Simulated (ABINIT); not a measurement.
# Single-point calculation of Ta

System: Ta (2 atoms in the cell).
Method: Kohn-Sham DFT of a periodic cell, PBEsol, JTH PAW PBE v2.0, no spin polarisation (ABINIT 10.8.3).

The structure derives from a Materials Project entry.

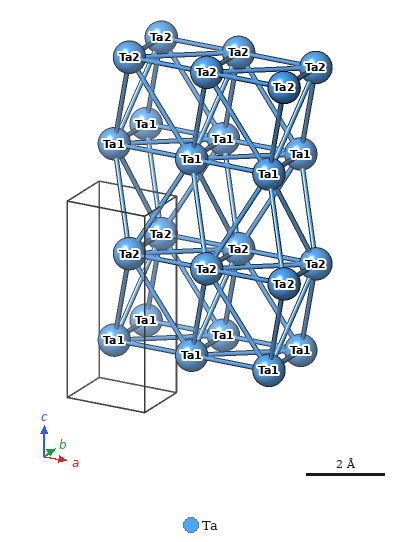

**Figure 1.** The structure (ball-and-stick view of the cell of the calculation, repeated 3 × 2 × 2, seen slightly off an axis; atoms are numbered from 1 in the order of the input). An atom can appear more than once, as a periodic image. Near neighbours in the periodic cell (some may lie outside the picture): Ta has 12 Ta at 2.90 to 3.08 Å.

Results in brief:

| quantity | value |
| --- | --- |
| outcome | converged |
| space group (tolerance 0.01 Å) | P6₃/mmc (194) |
| electrons treated | 26 |
| free energy | −3211.9974 eV |
| Fermi energy | 1.210 eV |
| gap on the k-point mesh | none (metallic) |
| pressure | −7.63 GPa |
| largest force (length of the vector) | under 0.001 eV/Å |
| hardware | 1 thread of Arm Neoverse N1, 24 GiB of memory available, shared host |
| wall time | 59 s |
| peak memory | 0.14 GiB |

Remarks:

Spin–orbit coupling is left out, which matters for Ta. The cell is under a tension of 7.6 GPa at this level, so it is not at its volume of zero pressure.

Input:
```
# Pseudopotentials
pp_dirpath "./"
pseudos "Ta.GGA_PBE-JTH.xml"

# Structure
acell 3*1.0
rprim
     5.4809088767     0.0000000000     0.0000000000
    -2.7404544384     4.7466063231     0.0000000000
     0.0000000000     0.0000000000     9.7628429448
ntypat 1
znucl 73
natom 2
typat 1 1
xred
     0.3333333333     0.6666666667     0.2500000000
     0.6666666667     0.3333333333     0.7500000000

# Plane-wave basis
ecut 23.0
pawecutdg 45.0
pawxcdev 0

# k points
kptopt 1
ngkpt 11 11 5
nshiftk 1
shiftk 0.0 0.0 0.0

# Exchange and correlation
ixc -116133

# Bands and occupations
nband 17
occopt 3
tsmear 0.00183747

# SCF cycle
nstep 100
tolvrs 1.0e-9

# Output
iomode 3
prtwf 0
prtden 0
prteig 0
prtebands 0
enunit 2
```

Launch command:
```bash
abinit run.abi > log 2>&1
```

Log:
```
.Version 10.8.3 of ABINIT
 Symmetries : space group P6_3/m m c (#194); Bravais hP (primitive hexag.)
================================================================================
 Values of the parameters that define the memory need of the present run
     intxc =       0    ionmov =       0      iscf =      17    lmnmax =      18
     lnmax =       6     mgfft =      45  mpssoang =       3    mqgrid =    3001
     natom =       2  nloc_mem =       2    nspden =       1   nspinor =       1
    nsppol =       1      nsym =      24    n1xccc =       1    ntypat =       1
    occopt =       3   xclevel =       2
       mpw =        1366          nfft =       25920          nkpt =          48
 PAW method is used; the additional fine FFT grid is defined by:
   mgfftf=        60    nfftf =     77760
================================================================================
================================================================================

--------------------------------------------------------------------------------
------------- Echo of variables that govern the present computation ------------
--------------------------------------------------------------------------------
 -outvars: echo values of preprocessed input variables --------
            acell      1.0000000000E+00  1.0000000000E+00  1.0000000000E+00 Bohr
              amu      1.80947900E+02
             ecut      2.30000000E+01 Hartree
           enunit           2
              ixc     -116133
         kptrlatt       11    0    0      0   11    0      0    0    5
          kptrlen      4.88142147E+01
            natom           2
            nband          17
            ngfft          24      24      45
          ngfftdg          36      36      60
             nkpt          48
            nstep         100
             nsym          24
           ntypat           1
           occopt           3
        pawecutdg      4.50000000E+01 Hartree
         pawxcdev           0
           prtden           0
        prtebands           0
           prteig           0
            prtwf           0
            rprim      5.4809088767E+00  0.0000000000E+00  0.0000000000E+00
                      -2.7404544384E+00  4.7466063231E+00  0.0000000000E+00
                       0.0000000000E+00  0.0000000000E+00  9.7628429448E+00
          spgroup         194
           tolvrs      1.00000000E-09
           tsmear      1.83747000E-03 Hartree
            typat      1  1
           useylm           1
           xangst     -1.7639508654E-11  1.6745305957E+00  1.2915684991E+00
                       1.4501860353E+00  8.3726529787E-01  3.8747054974E+00
            xcart     -3.3333840351E-11  3.1644042154E+00  2.4407107362E+00
                       2.7404544383E+00  1.5822021077E+00  7.3221322086E+00
             xred      3.3333333333E-01  6.6666666667E-01  2.5000000000E-01
                       6.6666666667E-01  3.3333333333E-01  7.5000000000E-01
            znucl       73.00000

================================================================================

 chkinp: Checking input parameters for consistency.

================================================================================
== DATASET  1 ==================================================================

--- !DatasetInfo
iteration_state: {dtset: 1, }
dimensions: {natom: 2, nkpt: 48, mband: 17, nsppol: 1, nspinor: 1, nspden: 1, mpw: 1366, }
cutoff_energies: {ecut:  23.0, pawecutdg:  45.0, }
electrons: {nelect:   2.60000000E+01, charge:   0.00000000E+00, occopt:   3.00000000E+00, tsmear:   1.83747000E-03, }
meta: {optdriver: 0, ionmov: 0, optcell: 0, iscf: 17, paral_kgb: 0, }
...

 Real(R)+Recip(G) space primitive vectors, cartesian coordinates (Bohr,Bohr^-1):
 R(1)=  5.4809089  0.0000000  0.0000000  G(1)=  0.1824515  0.1053384  0.0000000
 R(2)= -2.7404544  4.7466063  0.0000000  G(2)=  0.0000000  0.2106768  0.0000000
 R(3)=  0.0000000  0.0000000  9.7628429  G(3)=  0.0000000  0.0000000  0.1024292
 Unit cell volume ucvol=  2.5398736E+02 bohr^3
 Angles (23,13,12)=  9.00000000E+01  9.00000000E+01  1.20000000E+02 degrees

 Coarse grid specifications (used for wave-functions):

 getcut: wavevector=  0.0000  0.0000  0.0000  ngfft=  24  24  45
         ecut(hartree)=     23.000   => boxcut(ratio)=   2.02829

 Fine grid specifications (used for densities):

 getcut: wavevector=  0.0000  0.0000  0.0000  ngfft=  36  36  60
         ecut(hartree)=     45.000   => boxcut(ratio)=   2.03518

--- Pseudopotential description ------------------------------------------------
- pspini: atom type   1  psp file is ./Ta.GGA_PBE-JTH.xml
 Pseudopotential format is: paw10
 basis_size (lnmax)=  6 (lmn_size= 18), orbitals=   0   0   1   1   2   2
 Spheres core radius: rc_sph= 2.41973345
 Shapefunction is SIN type: shapef(r)=[sin(pi*r/rshp)/(pi*r/rshp)]**2
 Radius for shape functions =  2.11065461
 Compensation charge density is not taken into account in XC energy/potential

   3.99927498E+03                                ecore*ucvol(ha*bohr**3)
--------------------------------------------------------------------------------

================================================================================

--- !BeginCycle
iteration_state: {dtset: 1, }
solver: {iscf: 17, nstep: 100, nline: 4, wfoptalg: 10, }
tolerances: {tolvrs: 1.00E-09, }
...

     iter   Etot(hartree)      deltaE(h)  residm     nres2
 ETOT  1  -114.70610310902    -1.147E+02 1.185E+01 1.868E+00
 ETOT  2  -118.05119169094    -3.345E+00 1.034E-01 4.162E+00
 ETOT  3  -118.04645569101     4.736E-03 6.933E-02 1.742E+00
 ETOT  4  -118.03784761475     8.608E-03 9.101E-03 3.106E-02
 ETOT  5  -118.03871482380    -8.672E-04 4.790E-03 1.213E-03
 ETOT  6  -118.03872842963    -1.361E-05 2.237E-03 7.284E-04
 ETOT  7  -118.03872677013     1.659E-06 3.916E-03 1.554E-05
 ETOT  8  -118.03872718095    -4.108E-07 1.435E-03 3.421E-06
 ETOT  9  -118.03872717884     2.108E-09 1.373E-03 1.548E-07
 ETOT 10  -118.03872717962    -7.820E-10 6.199E-04 9.206E-09
 ETOT 11  -118.03872717983    -2.096E-10 5.840E-04 4.032E-10

 At SCF step   11       nres2   =  4.03E-10 < tolvrs=  1.00E-09 =>converged.

 Cartesian components of stress tensor (hartree/bohr^3)
  sigma(1 1)=  2.79496611E-04  sigma(3 2)=  0.00000000E+00
  sigma(2 2)=  2.79496609E-04  sigma(3 1)=  0.00000000E+00
  sigma(3 3)=  2.19091127E-04  sigma(2 1)=  6.55984299E-13

--- !ResultsGS
iteration_state: {dtset: 1, }
comment   : Summary of ground state results
lattice_vectors:
- [  5.4809089,   0.0000000,   0.0000000, ]
- [ -2.7404544,   4.7466063,   0.0000000, ]
- [  0.0000000,   0.0000000,   9.7628429, ]
lattice_lengths: [   5.48091,    5.48091,    9.76284, ]
lattice_angles: [ 90.000,  90.000, 120.000, ] # degrees, (23, 13, 12)
lattice_volume:   2.5398736E+02
convergence: {deltae: -2.096E-10, res2:  4.032E-10, residm:  5.840E-04, diffor: null, }
etotal    :  -1.18038727E+02
entropy   :   0.00000000E+00
fermie    :   4.44576123E-02
cartesian_stress_tensor: # hartree/bohr^3
- [  2.79496611E-04,   6.55984299E-13,   0.00000000E+00, ]
- [  6.55984299E-13,   2.79496609E-04,   0.00000000E+00, ]
- [  0.00000000E+00,   0.00000000E+00,   2.19091127E-04, ]
pressure_GPa:  -7.6307E+00
xred      :
- [  3.3333E-01,   6.6667E-01,   2.5000E-01, Ta]
- [  6.6667E-01,   3.3333E-01,   7.5000E-01, Ta]
cartesian_forces: # hartree/bohr
- [ -1.22819284E-29,  -3.54548734E-29,  -0.00000000E+00, ]
- [  1.22819284E-29,   3.54548734E-29,  -0.00000000E+00, ]
force_length_stats: {min:   3.75219112E-29, max:   3.75219112E-29, mean:   3.75219112E-29, }
...

 Integrated electronic density in atomic spheres:
 ------------------------------------------------
 Atom  Sphere_radius  Integrated_density
    1        2.41973         10.58468690
    2        2.41973         10.58468690

================================================================================

 ----iterations are completed or convergence reached----

 Mean square residual over all n,k,spin=   55.145E-07; max=  58.400E-05
 reduced coordinates (array xred) for    2 atoms
       0.333333333333      0.666666666667      0.250000000000
       0.666666666667      0.333333333333      0.750000000000
 rms dE/dt=  8.6905E-29; max dE/dt=  1.3463E-28; dE/dt below (all hartree)
    1       0.000000000000      0.000000000000      0.000000000000
    2      -0.000000000000     -0.000000000000      0.000000000000

 cartesian coordinates (angstrom) at end:
    1     -0.00000000001764     1.67453059573905     1.29156849912711
    2      1.45018603530016     0.83726529786952     3.87470549738133

 cartesian forces (hartree/bohr) at end:
    1     -0.00000000000000    -0.00000000000000    -0.00000000000000
    2      0.00000000000000     0.00000000000000    -0.00000000000000
 frms,max,avg= 2.1663286E-29 3.5454873E-29   0.000E+00  0.000E+00  0.000E+00 h/b

 cartesian forces (eV/Angstrom) at end:
    1     -0.00000000000000    -0.00000000000000    -0.00000000000000
    2      0.00000000000000     0.00000000000000    -0.00000000000000
 frms,max,avg= 1.1139709E-27 1.8231629E-27   0.000E+00  0.000E+00  0.000E+00 e/A
 length scales=  1.000000000000  1.000000000000  1.000000000000 bohr
              =  0.529177210544  0.529177210544  0.529177210544 angstroms
 Fermi (or HOMO) energy (hartree) =   0.04446   Average Vxc (hartree)=  -0.45719
 Eigenvalues (hartree) for nkpt=  48  k points:
 kpt#   1, nband= 17, wtk=  0.00165, kpt=  0.0000  0.0000  0.0000 (reduced coord)
  -2.44084   -2.43869   -1.22469   -1.19478   -1.19043   -1.19043   -1.18742   -1.18742
  -0.25663   -0.13626    0.02329    0.03946    0.06576    0.06576    0.08642    0.08642
   0.15248
      occupation numbers for kpt#   1
   2.00000    2.00000    2.00000    2.00000    2.00000    2.00000    2.00000    2.00000
   2.00000    2.00000    1.99998    1.87661    0.00002    0.00002    0.00000    0.00000
   0.00000
 prteigrs : prtvol=0 or 1, do not print more k-points.

 Fermi (or HOMO) energy (eV) =   1.20975   Average Vxc (eV)= -12.44073
 Eigenvalues (   eV  ) for nkpt=  48  k points:
 kpt#   1, nband= 17, wtk=  0.00165, kpt=  0.0000  0.0000  0.0000 (reduced coord)
 -66.41864  -66.36009  -33.32555  -32.51151  -32.39328  -32.39328  -32.31145  -32.31145
  -6.98319   -3.70774    0.63389    1.07366    1.78953    1.78953    2.35163    2.35163
   4.14918
 prteigrs : prtvol=0 or 1, do not print more k-points.

--- !EnergyTerms
iteration_state     : {dtset: 1, }
comment             : Components of total free energy in Hartree
kinetic             :  1.19643510038085E+01
hartree             :  1.62705107886377E+01
xc                  : -1.61659377167100E+01
Ewald energy        : -9.69966417640463E+01
psp_core            :  1.57459608657978E+01
local_psp           : -1.62030036373465E+01
PAW spherical_terms : -3.26532590477150E+01
internal            : -1.18038019507574E+02
'-kT*entropy'       : -6.96520355403851E-04
total_energy        : -1.18038716027929E+02
total_energy_eV     : -3.21199709381565E+03
...

--- !EnergyTermsDC
iteration_state     : {dtset: 1, }
comment             : '"Double-counting" decomposition of free energy'
band_energy         : -2.46717932129024E+01
Ewald energy        : -9.69966417640463E+01
psp_core            :  1.57459608657978E+01
xc_dc               : -2.44011417984002E+01
PAW spherical_terms :  1.22855852500748E+01
internal            : -1.18038030659476E+02
'-kT*entropy'       : -6.96520355403851E-04
total_energy_dc     : -1.18038727179832E+02
total_energy_dc_eV  : -3.21199739727438E+03
...

--- !EnergyTermsWithPAWCore
iteration_state     : {dtset: 1, }
comment             : 'Components of total free energy, including PAW core contributions'
Total energy        : -3.12006466933268E+04
Total energy DC     : -3.12006467044787E+04
Total energy (eV)   : -8.49012848296506E+05
Total energy DC (eV): -8.49012848599964E+05
...

 Cartesian components of stress tensor (hartree/bohr^3)
  sigma(1 1)=  2.79496611E-04  sigma(3 2)=  0.00000000E+00
  sigma(2 2)=  2.79496609E-04  sigma(3 1)=  0.00000000E+00
  sigma(3 3)=  2.19091127E-04  sigma(2 1)=  6.55984299E-13

-Cartesian components of stress tensor (GPa)         [Pressure= -7.6307E+00 GPa]
- sigma(1 1)=  8.22307419E+00  sigma(3 2)=  0.00000000E+00
- sigma(2 2)=  8.22307415E+00  sigma(3 1)=  0.00000000E+00
- sigma(3 3)=  6.44588351E+00  sigma(2 1)=  1.92997244E-08

== END DATASET(S) ==============================================================
================================================================================

 -outvars: echo values of variables after computation  --------
            acell      1.0000000000E+00  1.0000000000E+00  1.0000000000E+00 Bohr
           etotal     -1.1803872718E+02
            fcart     -1.2281928434E-29 -3.5454873438E-29 -0.0000000000E+00
                       1.2281928434E-29  3.5454873438E-29 -0.0000000000E+00
            rprim      5.4809088767E+00  0.0000000000E+00  0.0000000000E+00
                      -2.7404544384E+00  4.7466063231E+00  0.0000000000E+00
                       0.0000000000E+00  0.0000000000E+00  9.7628429448E+00
           strten      2.7949661067E-04  2.7949660935E-04  2.1909112738E-04
                       0.0000000000E+00  0.0000000000E+00  6.5598429898E-13
           xangst     -1.7639508654E-11  1.6745305957E+00  1.2915684991E+00
                       1.4501860353E+00  8.3726529787E-01  3.8747054974E+00
             xred      3.3333333333E-01  6.6666666667E-01  2.5000000000E-01
                       6.6666666667E-01  3.3333333333E-01  7.5000000000E-01
 Calculation completed.
```
